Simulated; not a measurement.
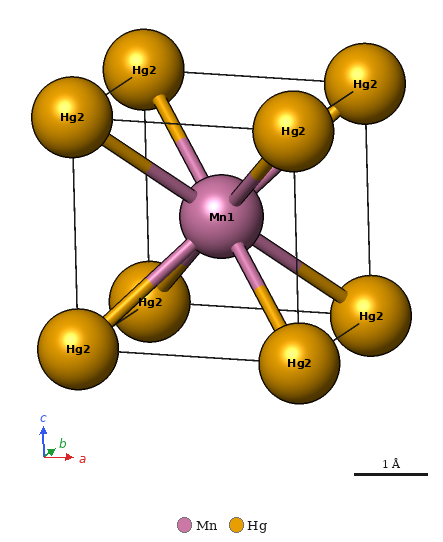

**Figure 1.** The structure as given in the input (ball-and-stick view of the reduced cell, seen slightly off an axis; atoms are numbered from 1 in the order of the input). An atom can appear more than once, as a periodic image.

**Two runs on MnHg**

System: MnHg (2 atoms in the cell).
Method of run A: DFT PBE, scalar-relativistic, plane waves, PAW, spin-polarised.

The structure derives from an entry of the Crystallography Open Database. Text and figures count atoms from 1; the logs count them from 0 in places.

## Input file, run A
```yaml
crystal:
  lattice:
    - [3.1736664295, 0.0, 0.0]
    - [0.0, 4.4882418615, -0.0014849203]
    - [0.0, 2.2432987515, 2.4409949059]
  atoms:
    - { symbol: Mn, position: [0.5, 0.5, 0.0], spin: 4.1 }
    - { symbol: Hg, position: [0.0, 0.0, 0.0] }
basis:
  ecutwfc: 420
kpoints:
  mp_grid: { grid: [11, 8, 14] }
hamiltonian:
  xc: pbe
scf:
  occupations: { method: gaussian, width: 0.1 }
output:
  forces: true
  stress: true
  eigenvalues: true
  populations: true
magnetization:
  spin_polarized: true
```

Launched with:
```bash
dft run input.yaml --threads 4 --pin off --max-ram 10240MiB --backend cpu --events-out ev --progress --plain --runs-dir out
```

Hardware: 4 threads of Intel Xeon (Granite Rapids), 32 GiB of memory available, shared host.

## Output, shortened to warnings, some set-up lines, iterations and results (run A)
```
Basis set: ecut = 420 eV, 677 PW (Γ), exchange–correlation on 48×60×48 points (8 copies of the dense FFT grid, shifted against one another)
Symmetry: 4 space group operations
k-points: 348 of 1232
Initial density: superposition of atomic densities (chi_scale 0.1, normalization cell)
[...]
SCF iter   1: F=—  HF=-17711.263027 eV  |F-HF|=—  |Δ(HF+E_count)|=         —  Δρ=3.30e-2 (↑3.30e-2 ↓3.25e-2)  dr2=2.00e0  dr2_m=1.84e-2  M=3.864 μB ∫|m|=4.034 μB  β_m=0.30  …
SCF iter   2: F=—  HF=-17711.427754 eV  |F-HF|=—  |Δ(HF+E_count)|=   1.65e-1  Δρ=2.27e-2 (↑1.98e-2 ↓2.27e-2)  dr2=9.68e-1  dr2_m=6.97e-3  M=3.828 μB ∫|m|=4.018 μB  β_m=0.57  …
SCF iter   3: F=—  HF=-17711.528686 eV  |F-HF|=—  |Δ(HF+E_count)|=   1.01e-1  Δρ=5.49e-3 (↑5.49e-3 ↓4.44e-3)  dr2=1.47e-2  dr2_m=1.34e-3  M=3.777 μB ∫|m|=4.014 μB  β_m=0.63  …
SCF iter   4: F=—  HF=-17711.528957 eV  |F-HF|=—  |Δ(HF+E_count)|=   2.70e-4  Δρ=2.48e-3 (↑2.48e-3 ↓1.53e-3)  dr2=3.37e-3  dr2_m=2.95e-4  M=3.785 μB ∫|m|=4.027 μB  β_m=0.59  …
SCF iter   5: F=—  HF=-17711.527695 eV  |F-HF|=—  |Δ(HF+E_count)|=   1.26e-3  Δρ=1.66e-3 (↑1.66e-3 ↓9.65e-4)  dr2=1.48e-3  dr2_m=1.32e-4  M=3.787 μB ∫|m|=4.032 μB  β_m=0.53  …
SCF iter   6: F=—  HF=-17711.528336 eV  |F-HF|=—  |Δ(HF+E_count)|=   6.41e-4  Δρ=7.27e-4 (↑7.27e-4 ↓5.96e-4)  dr2=3.89e-4  dr2_m=2.71e-5  M=3.784 μB ∫|m|=4.032 μB  β_m=0.76  …
SCF iter   7: F=—  HF=-17711.528576 eV  |F-HF|=—  |Δ(HF+E_count)|=   2.41e-4  Δρ=1.62e-4 (↑8.80e-5 ↓1.62e-4)  dr2=1.22e-5  dr2_m=2.07e-6  M=3.782 μB ∫|m|=4.032 μB  β_m=0.88  …
SCF iter   8: F=—  HF=-17711.528593 eV  |F-HF|=—  |Δ(HF+E_count)|=   1.64e-5  Δρ=2.88e-5 (↑1.75e-5 ↓2.88e-5)  dr2=3.94e-7  dr2_m=8.07e-8  M=3.782 μB ∫|m|=4.032 μB  β_m=0.78  …
SCF iter   9: F=—  HF=-17711.528593 eV  |F-HF|=—  |Δ(HF+E_count)|=   2.09e-7  Δρ=6.84e-6 (↑5.18e-6 ↓6.84e-6)  dr2=3.48e-9  dr2_m=9.50e-9  M=3.781 μB ∫|m|=4.032 μB  β_m=0.89  …
SCF iter  10: F=-17711.528593 eV  HF=-17711.528593 eV  |F-HF|=2.94e-8  |Δ(HF+E_count)|=   2.40e-8  Δρ=7.24e-6 (↑2.92e-6 ↓7.24e-6)  dr2=3.54e-8  dr2_m=2.44e-9  M=3.781 μB …
SCF 1 converged in 10 iterations: F = -17711.528593 eV  dr2 = 3.54e-8
SCF converged after 10 iterations
Magnetization: 3.7815 μB (19.3907 up, 15.6093 down)
Absolute magnetization: 4.0363 μB (∫|ρ↑−ρ↓|, with the PAW one-centre terms)
Spin contamination: 0.1348 ħ² per cell (⟨S²⟩ above its minimum at these occupations)
Per-site moments (μB) at R_I (Å): [(3.7249965255415534, 1.1337462473382376), (-0.013077069083664848, 1.1337462473382376)]
Free energy (F): -17711.528593 eV
Harris-Foulkes:  -17711.528593 eV  (|F-HF|=2.94e-8)
Internal energy: -17711.519983 eV  (E = F + TS)
E sigma→0 (E₀):  -17711.524288 eV
Entropy (-TS):   -0.008610 eV (-4.305 meV/atom)
Fermi energy:    17.148955 eV
--- Per-component energies (eV) ---
  E_band       = -565.218479
  E_kinetic    = 906.558973
  E_local      = -4136.497648  (includes V_loc(G=0)·N_el)
  E_nonlocal   = 319.879628
  E_hartree    = 1749.108279
  E_xc         = -333.715454
  E_vxc        = -407.371682  (∫ρ·V_xc dr)
  E_paw        = -11248.360712  (= ΣΔE_a)
  E_vpaw       = -746.013076  (= ΣTr[D̂ρ^β])
  E_aug_tail   = 0.000872  (compensation charges beyond the density's cutoff)
  E_ewald      = -4968.493919
  E_smearing   = -0.008610  (= −TS)
  E_closure    = 0.000000  (closes the sum)
  Σ components = -17711.528593   (vs F -17711.528593, Δ=0.00e0)
--- Forces (eV/Å), atoms counted from 1 ---
  atom   1  Mn     0.00000000     0.00000000     0.00000000
  atom   2  Hg    -0.00000000     0.00000000     0.00000000
  max |Σ_I F_I| component: 1.20e-28 eV/Å
--- Stress (GPa, compression-positive) ---
        5.574410      -0.000000       0.000000
       -0.000000       9.674974      -0.046576
        0.000000      -0.046574      -0.036249
  P = ⅓ Tr σ = 5.0710 GPa (50.710 kbar)
--- Löwdin populations: 2 sites ---
  site symbol       q [e]    m [muB]
     0     Mn     14.8786     3.9068
     1     Hg     19.3224     0.0116
  spilling = 0.022827 (of n_electrons = 35.000000)
```

The input of run B differs as follows (lines with − go, lines with + come):
```diff
-    - { symbol: Mn, position: [0.5, 0.5, 0.0], spin: 4.1 }
+    - { symbol: Mn, position: [0.5, 0.5, 0.0], spin: 4.3 }
-basis:
-  ecutwfc: 420
+  initial_density: { chi_scale: 0.0 }
-  populations: true
+accuracy: medium
```

How does run B compare with run A?

The energy is the same within 0.01 meV per atom. The number of SCF iterations is the same.

## Output, shortened to warnings, some set-up lines, iterations and results (run B)
```
Basis set: ecut = 420 eV, 677 PW (Γ), exchange–correlation on 48×60×48 points (8 copies of the dense FFT grid, shifted against one another)
Symmetry: 4 space group operations
k-points: 348 of 1232
Initial density: superposition of atomic densities (chi_scale 0, normalization cell)
[...]
SCF iter   1: F=—  HF=-17711.284341 eV  |F-HF|=—  |Δ(HF+E_count)|=         —  Δρ=3.81e-2 (↑2.78e-2 ↓3.81e-2)  dr2=1.99e0  dr2_m=3.02e-2  M=3.882 μB ∫|m|=4.053 μB  β_m=0.30  …
SCF iter   2: F=—  HF=-17711.437268 eV  |F-HF|=—  |Δ(HF+E_count)|=   1.53e-1  Δρ=2.71e-2 (↑1.73e-2 ↓2.71e-2)  dr2=9.61e-1  dr2_m=2.84e-2  M=3.840 μB ∫|m|=4.031 μB  β_m=0.58  …
SCF iter   3: F=—  HF=-17711.526939 eV  |F-HF|=—  |Δ(HF+E_count)|=   8.97e-2  Δρ=4.87e-3 (↑4.68e-3 ↓4.87e-3)  dr2=1.39e-2  dr2_m=1.83e-3  M=3.779 μB ∫|m|=4.018 μB  β_m=0.65  …
SCF iter   4: F=—  HF=-17711.533271 eV  |F-HF|=—  |Δ(HF+E_count)|=   6.33e-3  Δρ=5.95e-3 (↑5.95e-3 ↓2.17e-3)  dr2=1.69e-2  dr2_m=1.45e-3  M=3.780 μB ∫|m|=4.023 μB  β_m=0.52  …
SCF iter   5: F=—  HF=-17711.527792 eV  |F-HF|=—  |Δ(HF+E_count)|=   5.48e-3  Δρ=9.95e-4 (↑6.19e-4 ↓9.95e-4)  dr2=2.68e-4  dr2_m=9.17e-5  M=3.787 μB ∫|m|=4.031 μB  β_m=0.62  …
SCF iter   6: F=—  HF=-17711.528501 eV  |F-HF|=—  |Δ(HF+E_count)|=   7.09e-4  Δρ=4.01e-4 (↑1.58e-4 ↓4.01e-4)  dr2=3.20e-5  dr2_m=2.10e-5  M=3.783 μB ∫|m|=4.032 μB  β_m=0.81  …
SCF iter   7: F=—  HF=-17711.528591 eV  |F-HF|=—  |Δ(HF+E_count)|=   9.00e-5  Δρ=9.01e-5 (↑5.38e-5 ↓9.01e-5)  dr2=9.43e-7  dr2_m=1.28e-6  M=3.781 μB ∫|m|=4.032 μB  β_m=0.90  …
SCF iter   8: F=—  HF=-17711.528593 eV  |F-HF|=—  |Δ(HF+E_count)|=   1.85e-6  Δρ=1.94e-5 (↑1.11e-5 ↓1.94e-5)  dr2=2.12e-7  dr2_m=2.53e-8  M=3.781 μB ∫|m|=4.032 μB  β_m=0.92  …
SCF iter   9: F=—  HF=-17711.528593 eV  |F-HF|=—  |Δ(HF+E_count)|=   9.29e-8  Δρ=1.04e-5 (↑2.97e-6 ↓1.04e-5)  dr2=4.86e-8  dr2_m=9.73e-9  M=3.781 μB ∫|m|=4.032 μB  β_m=0.96  …
SCF iter  10: F=-17711.528593 eV  HF=-17711.528593 eV  |F-HF|=9.91e-9  |Δ(HF+E_count)|=   2.31e-8  Δρ=3.64e-6 (↑3.64e-6 ↓3.21e-6)  dr2=1.22e-8  dr2_m=5.10e-10  M=3.781 μB …
SCF 1 converged in 10 iterations: F = -17711.528593 eV  dr2 = 1.22e-8
SCF converged after 10 iterations
Magnetization: 3.7815 μB (19.3907 up, 15.6093 down)
Absolute magnetization: 4.0363 μB (∫|ρ↑−ρ↓|, with the PAW one-centre terms)
Spin contamination: 0.1348 ħ² per cell (⟨S²⟩ above its minimum at these occupations)
Per-site moments (μB) at R_I (Å): [(3.7249986286458343, 1.1337462473382376), (-0.013077545842147409, 1.1337462473382376)]
Free energy (F): -17711.528593 eV
Harris-Foulkes:  -17711.528593 eV  (|F-HF|=9.91e-9)
Internal energy: -17711.519982 eV  (E = F + TS)
E sigma→0 (E₀):  -17711.524288 eV
Entropy (-TS):   -0.008611 eV (-4.305 meV/atom)
Fermi energy:    17.148834 eV
--- Per-component energies (eV) ---
  E_band       = -565.221232
  E_kinetic    = 906.558551
  E_local      = -4136.509411  (includes V_loc(G=0)·N_el)
  E_nonlocal   = 319.883823
  E_hartree    = 1749.117388
  E_xc         = -333.714834
  E_vxc        = -407.370864  (∫ρ·V_xc dr)
  E_paw        = -11248.362452  (= ΣΔE_a)
  E_vpaw       = -746.014342  (= ΣTr[D̂ρ^β])
  E_aug_tail   = 0.000872  (compensation charges beyond the density's cutoff)
  E_ewald      = -4968.493919
  E_smearing   = -0.008611  (= −TS)
  E_closure    = 0.000000  (closes the sum)
  Σ components = -17711.528593   (vs F -17711.528593, Δ=0.00e0)
--- Forces (eV/Å), atoms counted from 1 ---
  atom   1  Mn     0.00000000     0.00000000     0.00000000
  atom   2  Hg    -0.00000000     0.00000000     0.00000000
  max |Σ_I F_I| component: 5.68e-29 eV/Å
--- Stress (GPa, compression-positive) ---
        5.574577      -0.000000       0.000000
       -0.000000       9.674836      -0.046640
        0.000000      -0.046637      -0.036439
  P = ⅓ Tr σ = 5.0710 GPa (50.710 kbar)
```

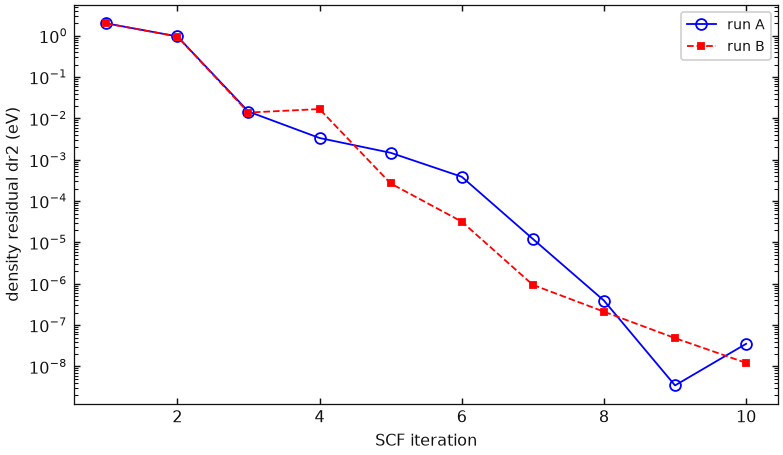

**Figure 2.** Convergence of the two runs: density residual dr2 against the SCF iteration. Run A takes 10 iterations in all, and run B takes 10.

## The two runs side by side

```csv
quantity,run A,run B
outcome,converged,converged
free energy per atom (eV),−8855.7643,−8855.7643
"energy per atom, smearing taken to zero (eV)",−8855.7621,−8855.7621
gap on the mesh (eV),0.00,0.00
net moment of the cell (μB),3.78,3.78
absolute moment of the cell (μB),4.04,4.04
pressure (GPa),5.07,5.07
largest force (eV/Å),0.000,0.000
SCF iterations,10,10
irreducible k-points,348,348
plane waves at Γ,677,677
wall time (shared host),7.3 s,6.1 s
```

For both runs: Spin–orbit coupling is left out, which matters for Hg.
